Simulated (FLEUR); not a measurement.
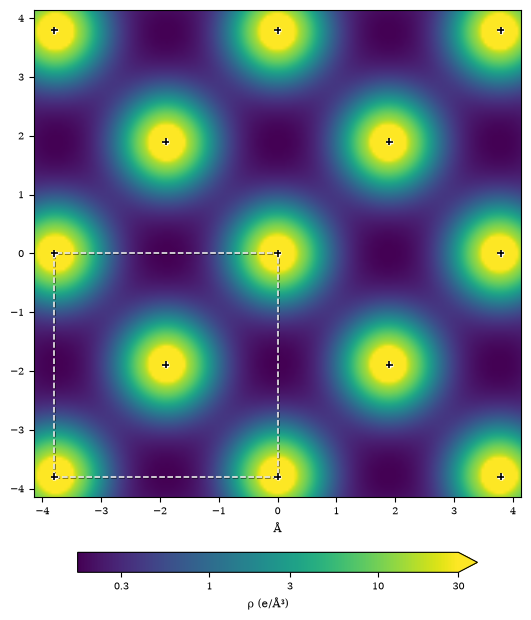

The electron density on a plane through atoms (crosses mark nuclei in the plane).

The calculation used Kohn-Sham DFT of a periodic cell, PBEsol, all-electron in FLEUR MaX-R8.1 (later development tree).

Candidates:
A. PtS2, a = 3.54 Å, b = 3.54 Å, c = 5.04 Å, α = 90.00°, β = 90.00°, γ = 120.00°. Space group P-3m1; not relaxed (largest force 1.0 eV/Å).
B. PbS, a = 4.16 Å, b = 11.98 Å, c = 4.28 Å, α = 90.00°, β = 90.00°, γ = 90.00°. Space group Cmcm; a cell that goes back to a database of computed crystals (as listed there, or changed since), not necessarily the ambient phase.
C. Rh, a = 3.80 Å, b = 3.80 Å, c = 3.80 Å, α = 90.00°, β = 90.00°, γ = 90.00°. Space group Fm-3m.

Question: Which system is this?

Answer: Candidate C: Rh on the (001) plane of the conventional cell, which holds Rh. Rh–Rh (2.68 Å): ρ is about 0.38 e/Å³ halfway.

Timing: 3 timed runs behind this (PBEsol single point) took 52 s to 6.1 min of wall time each, on 1 to 4 threads or MPI ranks of various AMD EPYC and Intel Xeon processors. The hosts were shared, so the times are rough.
